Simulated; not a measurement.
Start from this file.

```cif
data_structure
_symmetry_space_group_name_H-M 'P 1'
_symmetry_Int_Tables_number 1
_cell_length_a 5.8264
_cell_length_b 5.8264
_cell_length_c 5.8264
_cell_angle_alpha 90.000
_cell_angle_beta 90.000
_cell_angle_gamma 90.000
_cell_volume 197.79
loop_
_atom_site_label
_atom_site_type_symbol
_atom_site_fract_x
_atom_site_fract_y
_atom_site_fract_z
_atom_site_occupancy
Ge1 Ge 0.50000 0.00000 0.50000 1
Ge2 Ge 0.25000 0.25000 0.25000 1
Ge3 Ge 0.50000 0.50000 0.00000 1
Ge4 Ge 0.25000 0.75000 0.75000 1
Ge5 Ge 0.00000 0.00000 0.00000 1
Ge6 Ge 0.75000 0.25000 0.75000 1
Ge7 Ge 0.00000 0.50000 0.50000 1
Ge8 Ge 0.75000 0.75000 0.25000 1
```

Before looking at a picture, describe the arrangement of atoms.

The element is germanium. It is face-centred cubic, space group Fd-3m (No. 227). It belongs to the family called diamond. The cell holds eight atoms. Each Ge atom is coordinated by four Ge in a tetrahedral arrangement at 2.52 Å. The bonds build a three-dimensional framework.

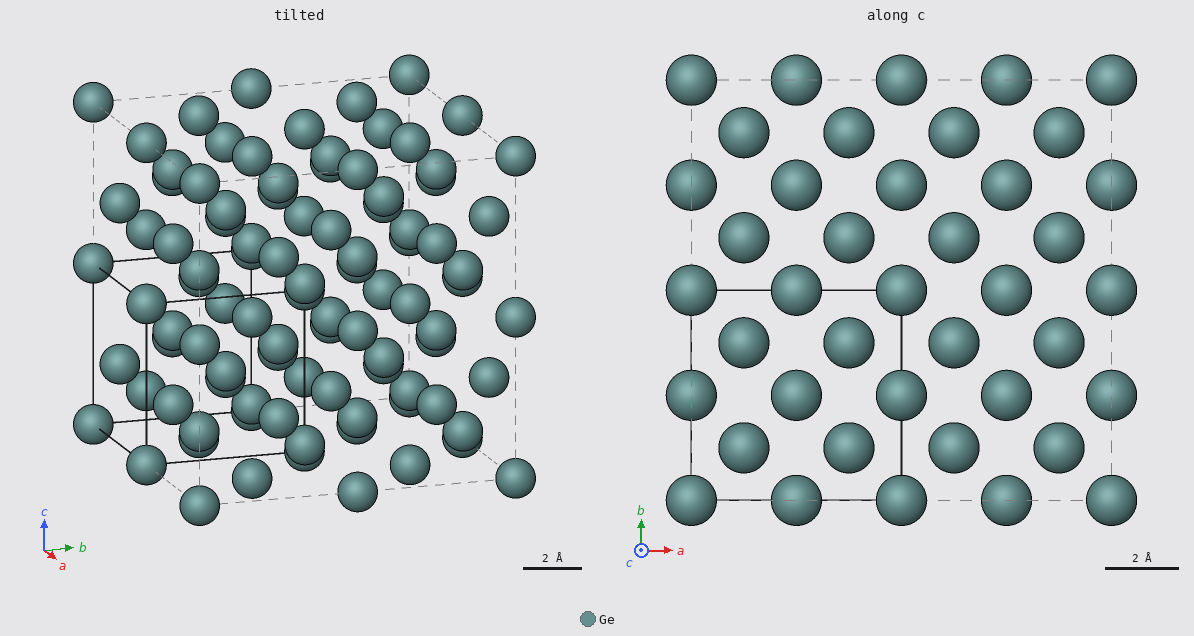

Drawn in the spheres-only manner and seen slightly off an axis and along the c axis. Solid lines give the conventional unit cell, repeated here 2×2×2 times. Colours: germanium teal.

Its origin is a structure as deposited in the Crystallography Open Database. Earlier steps of the study may have refined or changed the cell and positions. It went into a calculation with the program.
